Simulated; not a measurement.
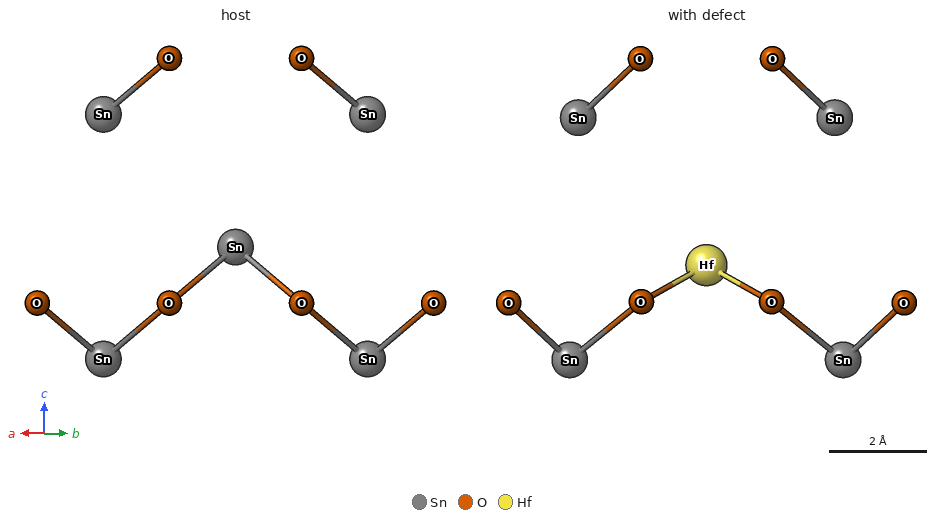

Left: perfect SnO. Right: the same region with one point defect, after relaxing the atoms in a supercell of 32 sites. The picture is a ball-and-stick view of the atoms within 4.6 Å of one point, in a slice 3.4 Å thick across the line of sight, seen along [110].

Computed with DFT PBE, scalar-relativistic, plane waves, PAW. Settings: plane-wave cutoff 420 eV; k-point mesh 3 × 3 × 3; occupations gaussian; smearing width 0.02 eV; no spin polarisation. The cell is small and the k-mesh coarse, so the numbers are rough. The axes drawn are those of the host's conventional cell.

**What kind of defect was made?**

A tin atom is replaced by hafnium.

The charge state of the cell is 0.

**What does the relaxation do around it?**

In the host the Sn atom has 4 O at 2.25 Å; the Hf atom ends with 4 O at 2.05 Å. Of the host's atoms, a tin atom moves furthest from its site, by 0.11 Å. The Hf atom itself moves about 0.38 Å from where it was put, the exact value depending on how a shift of the host is counted.

Wall time of the runs with 32 atoms in the input, where recorded: PBE single point, 25 s on 4 threads of Intel Xeon at 2.5 GHz (Skylake/Cascade Lake); PBE relaxation, 6 min on 4 threads of Intel Xeon Platinum 8259CL (Skylake/Cascade Lake). Each time covers all that its run computed. The machines were shared, and the program was a development build.
